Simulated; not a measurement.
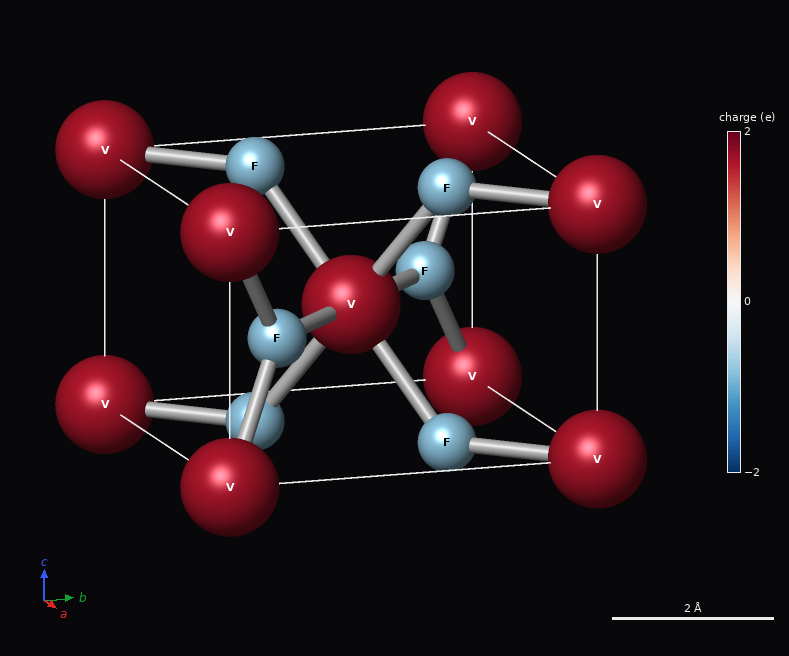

The figure gives a ball-and-stick picture of the atoms, viewed slightly off an axis. The box is the simulation cell; atoms on or close to its faces, edges and corners are drawn wherever they repeat. The atoms of this VF$_{2}$ cell are coloured by their Bader charge.

Level of theory and settings: DFT, PAW plane waves, PBE+U, wavefunction cutoff 420 eV, Brillouin-zone sampling on a 5×5×7 mesh, Fermi-Dirac smearing of 0.1 eV, U_eff = 4.39 eV on V d, collinear spins. The state is antiferromagnetic.

Which element is the most positive, and which the most negative?

Most positive: V; most negative: F. Charges: about V +1.6 e; F -0.8 e.

Note that this is a structure as deposited in the Crystallography Open Database, scaled to 102.4 % of the listed volume, and that it hasn't been relaxed. It went into a calculation with the program.

At this level of theory the cell isn't at rest (compressed, at 5 GPa), so its distances can differ from those at equilibrium, the more so the softer the solid, and its magnetic state may change on relaxation.

The run behind this (6 atoms in its input) needed 70 s of wall time on one thread (processor not recorded). The program was a development build.
